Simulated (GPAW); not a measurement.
# AlNi (Pm-3m) in GPAW: reference runs, part 2 of 2

GPAW 26.7.0. The steps go on from the part before.

## (3) Single point, PBE, collinear spin, ferromagnetic start (atoms moved at random, drawn with an rms of 0.05 Å)

run.py reads:

```python
from ase.dft.bandgap import bandgap
from ase.io import read, write
from ase.units import GPa
from gpaw import GPAW, PW

atoms = read('POSCAR')
atoms.set_initial_magnetic_moments([1.0, 0.0])

calc = GPAW(mode=PW(600),
            xc='PBE',
            kpts={'size': (9, 9, 9), 'gamma': True},
            occupations={'name': 'fermi-dirac', 'width': 0.05},
            nbands=20,
            convergence={'density': 1e-05, 'energy': 1e-05},
            maxiter=150,
            txt='gpaw.txt')
atoms.calc = calc
energy = atoms.get_potential_energy()
forces = atoms.get_forces()
stress = atoms.get_stress()
calc.write('gs.gpw')
write('result.traj', atoms)
print(f'Energy: {energy:.6f} eV')
print('Forces (eV/A):')
print(forces.round(4))
print('Stress (GPa):', (stress / GPa).round(3))
print('Moments:', calc.get_magnetic_moments().round(3))
print('Fermi level:', round(calc.get_fermi_level(), 4), 'eV')
print(f'Gap: {bandgap(calc)[0]:.4f} eV, direct: {bandgap(calc, direct=True)[0]:.4f} eV')
```

POSCAR reads:

```
AlNi
1.0
    2.8810000000      0.0000000000      0.0000000000
    0.0000000000      2.8810000000      0.0000000000
    0.0000000000      0.0000000000      2.8810000000
Ni Al
1 1
Direct
    0.4989740000      0.4745230000      0.4981530000
    0.0060500000      0.0109750000     -0.0022860000
```

Potentials or basis: GPAW PAW data sets (gpaw-data 1.2.1), pw.

On the command line:

```
> OMP_NUM_THREADS=1 python run.py
```

gpaw.txt:

```text
__  _  _
 | _ |_)|_||  |
 |__||  | ||/\| - 26.7.0

Input parameters:
  mode=PW(ecut=600.0),
  convergence={'density': 1e-05, 'energy': 1e-05},
  kpts=MonkhorstPack(size=(9, 9, 9), gamma=True),
  maxiter=150,
  nbands=20,
  occupations=Occupations(name='fermi-dirac', width=0.05),
  xc=XC(name='PBE')

Diagonalizing LCAO Hamiltonian
Converting LCAO to pw mode
   .------.
  /|      |
 Al|      |
 | | Ni   |
 | .------.
 |/      /
 *------*

Atoms  # Å, Bohr magnetons
|   | symbol |        x |        y |         z |    initial magnetic moments |
|---|--------|----------|----------|-----------|-----------------------------|
| 0 |     Ni | 1.437544 | 1.367101 |  1.435179 | ( 0.0000,  0.0000,  1.0000) |
| 1 |     Al | 0.017430 | 0.031619 | -0.006586 | ( 0.0000,  0.0000,  0.0000) |

Unit cell  # Å
| periodic |        x |        y |        z |  lengths |    angles |
[... 172 lines left out ...]
dipole moment: (-4.831129, -4.821439, 4.879944)  # |e|*Ang

Total magnetic moment: (0.000000, 0.000000, 0.000048)

Local magnetic moments
|        x |        y |        z |
|----------|----------|----------|
| 0.000000 | 0.000000 | 0.000007 |  # Ni   0
| 0.000000 | 0.000000 | 0.000018 |  # Al   1

Fermi level: 9.063
Eigenvalues  # (at kpt = [0.000, 0.000, 0.000])
| band index |      eig [eV] | occ [0-1] |      eig [eV] | occ [0-1] |
|------------|---------------|-----------|---------------|-----------|
|          0 |       -54.708 |     1.000 |       -54.708 |     1.000 |
|          1 |       -54.708 |     1.000 |       -54.708 |     1.000 |
|          2 |       -54.702 |     1.000 |       -54.702 |     1.000 |
|          3 |        -2.147 |     1.000 |        -2.147 |     1.000 |
|          4 |         5.764 |     1.000 |         5.764 |     1.000 |
|          5 |         5.775 |     1.000 |         5.775 |     1.000 |
[... 9 lines left out ...]
|         15 |        29.880 |     0.000 |        29.880 |     0.000 |
|         16 |        29.880 |     0.000 |        29.880 |     0.000 |
|        ... |               |           |               |           |
|         19 |        32.613 |     0.000 |        32.613 |     0.000 |

No gap
No difference between direct/indirect transitions

Forces  # eV/Ang
|        x |        y |        z |
|----------|----------|----------|
|  0.13016 |  0.64696 | -0.00809 |  # Ni   0
| -0.13017 | -0.64697 |  0.00809 |  # Al   1

Stress tensor  # eV/Ang^3
|         x |         y |         z |
|-----------|-----------|-----------|
| -0.023746 | -0.001987 |  0.000025 |
| -0.001987 | -0.019790 |  0.000123 |
|  0.000025 |  0.000123 | -0.023910 |

# Writing to gs.gpw (mode='')
```

stdout:

```text
Energy: -12.291406 eV
Forces (eV/A):
[[ 0.1302  0.647  -0.0081]
 [-0.1302 -0.647   0.0081]]
Stress (GPa): [-3.804 -3.171 -3.831  0.02   0.004 -0.318]
Moments: [0. 0.]
Fermi level: 9.0629 eV
Gap: 0.0000 eV, direct: 0.0000 eV
```

Run time: 4.7 min. Hardware: 1 thread of Arm Neoverse V1, shared host; peak memory 0.4 GiB.

Results:

```
Free energy            : -12.2946 eV
Pressure               : 3.6 GPa
Largest force          : 0.660 eV/Å
Band gap on the k mesh : none (metal or under the smearing width)
Net moment             : 0.00 μB per cell
```

Forces in eV/Å, atoms in the order of the input:
```
Ni   0.130  0.647 -0.008
Al  -0.130 -0.647  0.008
```

Levels at points of the mesh, in eV from the Fermi level:
Spin up:
```tsv
k point	band 6	band 7	band 8	band 9	band 10	band 11	band 12	band 13	band 14	band 15
(0.00, 0.00, 0.00)	-3.29	-1.56	-1.55	-1.55	5.44	5.44	5.45	8.19	8.19	13.59
```
Spin down:
```tsv
k point	band 7	band 8	band 9	band 10	band 11	band 12	band 13	band 14
(0.00, 0.00, 0.00)	-1.56	-1.55	-1.55	5.44	5.44	5.45	8.19	8.19
```

Caveat: the stock nickel data set gives pressures a few GPa off other programs.

## (4) Equation of state, PBE, collinear spin, ferromagnetic start

run.py reads:

```python
from ase.eos import EquationOfState
from ase.io import Trajectory, read
from ase.units import GPa
from gpaw import GPAW, PW

atoms = read('POSCAR')
atoms.set_initial_magnetic_moments([1.0, 0.0])

traj = Trajectory('eos.traj', 'w')
volumes, energies = [], []
for x in [0.94, 0.96, 0.98, 1.0, 1.02, 1.04, 1.06]:
    a = atoms.copy()
    a.set_cell(atoms.cell * x**(1 / 3), scale_atoms=True)
    calc = GPAW(mode=PW(600),
                xc='PBE',
                kpts={'size': (9, 9, 9), 'gamma': True},
                occupations={'name': 'fermi-dirac', 'width': 0.05},
                nbands=20,
                convergence={'density': 1e-05, 'energy': 1e-05},
                maxiter=150,
                txt=f'eos-{x:.2f}.txt')
    a.calc = calc
    energies.append(a.get_potential_energy(force_consistent=True))
    volumes.append(a.get_volume())
    p = -a.get_stress()[:3].mean() / GPa
    calc.write(f'eos-{x:.2f}.gpw')
    traj.write(a)
    print(f'{x:.2f} {volumes[-1]:10.4f} A^3 {energies[-1]:14.6f} eV {p:9.3f} GPa', flush=True)

v0, e0, B = EquationOfState(volumes, energies, eos='birchmurnaghan').fit()
print(f'V0 = {v0:.4f} A^3, E0 = {e0:.6f} eV, B0 = {B / GPa:.2f} GPa')
```

POSCAR reads:

```
AlNi
1.0
    2.8810000000      0.0000000000      0.0000000000
    0.0000000000      2.8810000000      0.0000000000
    0.0000000000      0.0000000000      2.8810000000
Ni Al
1 1
Direct
    0.5000000000      0.5000000000      0.5000000000
    0.0000000000      0.0000000000      0.0000000000
```

On the command line:

```
> OMP_NUM_THREADS=1 python run.py
```

Wall time 3.3 min (1 thread of Arm Neoverse V1, shared host); peak memory 0.26 GiB.

Results (log left out):

```
Equilibrium volume                      : 12.16 Å³/atom
Bulk modulus                            : 162 GPa
Pressure derivative of the bulk modulus : 4.4
```

Energy against volume, from the lowest point:
```
volume (Å³/atom)  energy (meV/atom)
          11.239              40.71
          11.478              21.46
          11.717               8.69
          11.956               1.73
          12.196               0.00
          12.435               2.97
          12.674              10.16
```

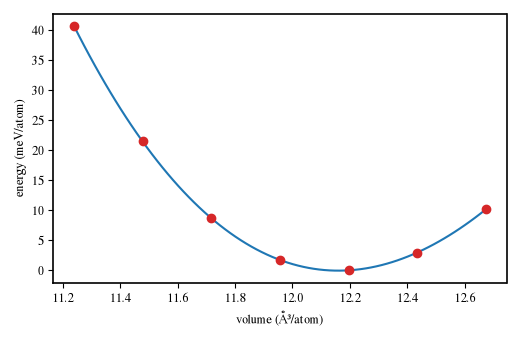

E(V) and its fit.

## (5) The runs side by side

```csv
task,cell,gap on the mesh (eV),pressure (GPa),moment (μB)
single point,as given,none,2.8,0.00
single point,"atoms moved at random, drawn with an rms of 0.05 Å",none,3.6,0.00
equation of state,as given,-,-,-
```

Alike in all rows: level PBE; potentials or basis GPAW PAW data sets (gpaw-data 1.2.1), pw; spin collinear, ferromagnetic start; k mesh 9 × 9 × 9; cutoff (eV) 600; smearing fermi-dirac 0.05 eV.

Caveats: the stock nickel data set gives pressures a few GPa off other programs (some runs).

Total energies depend on the potentials used, so only differences within one code and one set of settings carry meaning.
